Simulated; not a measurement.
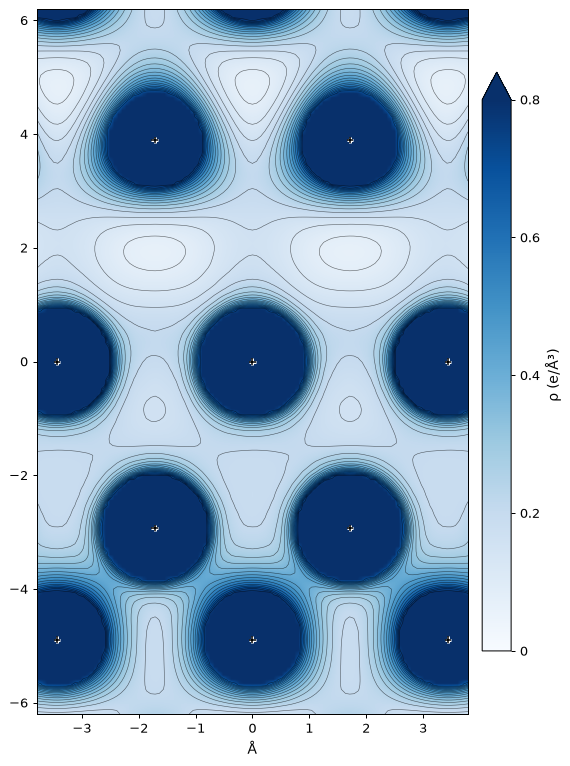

The valence electron density on a plane through atoms (crosses mark nuclei in the plane).

All numbers below come from DFT r2SCAN, scalar-relativistic, plane waves, PAW.

Candidates:
A. MoS2, a = 3.18 Å, b = 3.18 Å, c = 34.48 Å, α = 90.00°, β = 90.00°, γ = 120.00°. Space group P-3m1; a cell that goes back to a database of computed crystals (as listed there, or changed since), not necessarily the ambient phase; computed without spin polarisation.
B. HfN, a = 4.89 Å, b = 4.89 Å, c = 4.89 Å, α = 90.00°, β = 90.00°, γ = 90.00°. Space group F-43m; a cell that goes back to a database of computed crystals (as listed there, or changed since), not necessarily the ambient phase; computed without spin polarisation.
C. TaAs, a = 3.44 Å, b = 3.44 Å, c = 11.71 Å, α = 90.00°, β = 90.00°, γ = 90.00°. Space group I4₁md; a cell that goes back to a database of computed crystals (as listed there, or changed since), not necessarily the ambient phase.

Which system is this?

Candidate C: TaAs on the (100) plane of the conventional cell, which holds Ta and As. Ta–As (2.61 Å): ρ is about 0.42 e/Å³ halfway.

Timing: 3 timed runs behind this (r2SCAN single point; inputs of 2 to 12 atoms) took 16 s to 2.8 min of wall time each, on 1 to 2 threads of Intel Xeon 6975P-C (Granite Rapids). Launch command of the longest: `dft run input.yaml --threads 1 --pin off --max-ram 2560MiB --backend cpu --events-out ev --progress --plain --runs-dir out`. The hosts were shared, and the program was a development build.
